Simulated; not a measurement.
System: B₂O₃, space group Cmc2_1 (No. 36), 10 atoms in the primitive cell, relaxed with r2SCAN.

```
B O
1.0
     3.90407   -2.30839    0.00000
     3.90407    2.30839    0.00000
     0.00000    0.00000    4.13224
B O
4 6
Direct
  0.32417 0.00594 0.43220
  0.67583 0.99406 0.93220
  0.00594 0.32417 0.93220
  0.99406 0.67583 0.43220
  0.24533 0.75467 0.49972
  0.75467 0.24533 0.99972
  0.66047 0.92126 0.58165
  0.33953 0.07874 0.08165
  0.92126 0.66047 0.08165
  0.07874 0.33953 0.58165
```

Level of theory: PBE, built-in PAW set, no spin polarisation, no spin-orbit coupling, 6×6×6 k mesh, 420 eV cutoff.

Predict the main features of the density of states.

There is a gap; over the k points computed it is 8.65 eV (indirect; the smallest direct gap on the k mesh is 8.94 eV). Within the window shown, the tallest peak of the filled states lies 0.6 eV under the valence-band top, at about 6.8 states per eV and cell.

LDA, GGA and most meta-GGA functionals understate gaps. The cell is at 6 GPa in this functional. The usual form of B2O3 is a glass or trigonal α-B2O3.

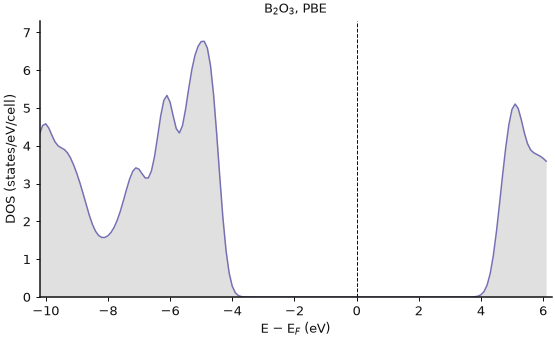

Density of states. Energies are counted from the Fermi level. The DOS curve is built from the levels of the k mesh with Gaussians 0.55 eV wide, which also blur the band edges; ripples of that width can come from the mesh.

Cost: the PBE band structure behind this (10 atoms in its input) took 11 s on 4 threads of AMD EPYC (Zen 3). Command: `dft run input.yaml --threads 4 --pin off --max-ram 6451MiB --backend cpu --events-out ev --progress --plain --runs-dir out`. The host was shared with other jobs. The program was a development build.
